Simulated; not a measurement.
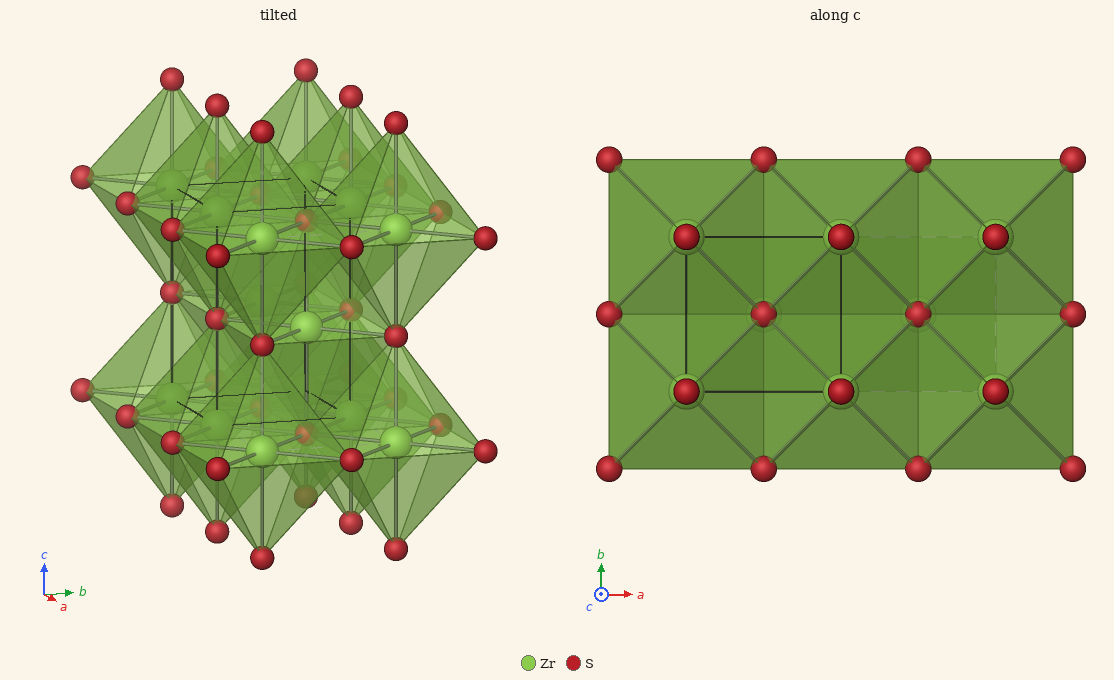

The image is a polyhedral drawing of a crystal, viewed slightly off an axis and along the c axis. One conventional unit cell is drawn solid; the view covers 2×1×1 cells. Some neighbours outside the box are added.

ZrS, space group I4/mmm (No. 139), a = 3.71 Å, b = 3.71 Å, c = 5.71 Å, α = 90.00°, β = 90.00°, γ = 90.00°.

Theory: DFT PBEsol, scalar-relativistic, plane waves, PAW. Numerical settings: a 420 eV plane-wave basis, k-points about 0.13 Å⁻¹ apart, Gaussian smearing of 0.15 eV, no spin polarisation.

What is the band gap, if any?

Answer. A metal: bands cross the Fermi level.

Which way would the volume go on relaxing?

Answer. The computed pressure is -12.7 GPa (stretched: it would shrink). The stress isn't hydrostatic: its largest component is 18.8 GPa in size.

The initial geometry was a structure as deposited in the Crystallography Open Database. The cell was then strained or its atoms displaced on purpose. An electronic-structure calculation with the program was run on it.

At this level of theory the run's own cell isn't at rest (stretched, at -13 GPa), so its distances can differ from those at equilibrium, the more so the softer the solid.

Run time: the PBEsol single point behind this (2 atoms in its input) took 32 s (wall time) on one thread of Intel Xeon at 2.5 GHz (Skylake/Cascade Lake), with a peak memory of 0.5 GiB. The command was `dft run input.yaml --threads 1 --pin off --max-ram 2560MiB --backend cpu --events-out ev --progress --plain --runs-dir out`. The host was shared, and the program was a development build.
